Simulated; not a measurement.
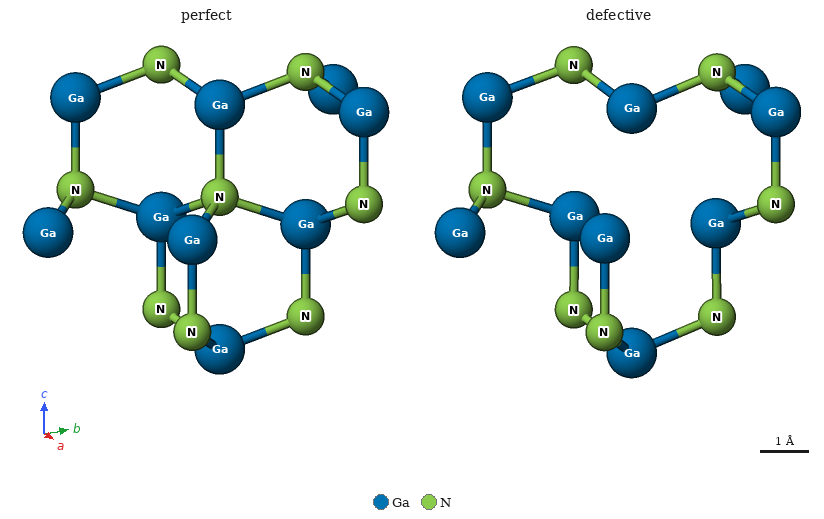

Left: perfect GaN. Right: the same region with one point defect, after relaxing the atoms in a supercell of 16 sites. A ball-and-stick model of the atoms within 4.0 Å of one point, in a slice 4.2 Å thick across the line of sight, seen slightly off an axis.

Level of theory: DFT PBE, scalar-relativistic, plane waves, PAW. Settings: plane-wave cutoff 420 eV; k-point mesh 3 × 3 × 3; occupations gaussian; smearing width 0.01 eV; collinear spin. The cell is small and the k-mesh coarse, so the numbers are rough. The axes drawn are those of the host's conventional cell.

### Which defect is it?

A nitrogen atom is taken out (a vacancy).

The charge state of the cell is 0.

### How does the lattice respond?

Around the empty N site the host had 4 Ga at 1.97 to 1.98 Å; after relaxation the nearest atoms are 4 Ga at 1.90 to 1.92 Å. Of the host's atoms, a gallium atom moves furthest from its site, by 0.08 Å. Relaxing the atoms from the host's sites lowers the energy by 0.06 eV. At a tolerance of 0.02 Å the relaxed supercell has space group P3m1.

Wall-clock times, where recorded: PBE single point (16 atoms), 3.4 s on 4 threads of Arm Neoverse V2; PBE relaxation (15 atoms), 12 s on 4 threads of AMD EPYC 9R45 (Zen 5). The times give a sense of scale, and aren't a controlled comparison. The machines were shared with other jobs. The program was a development build.
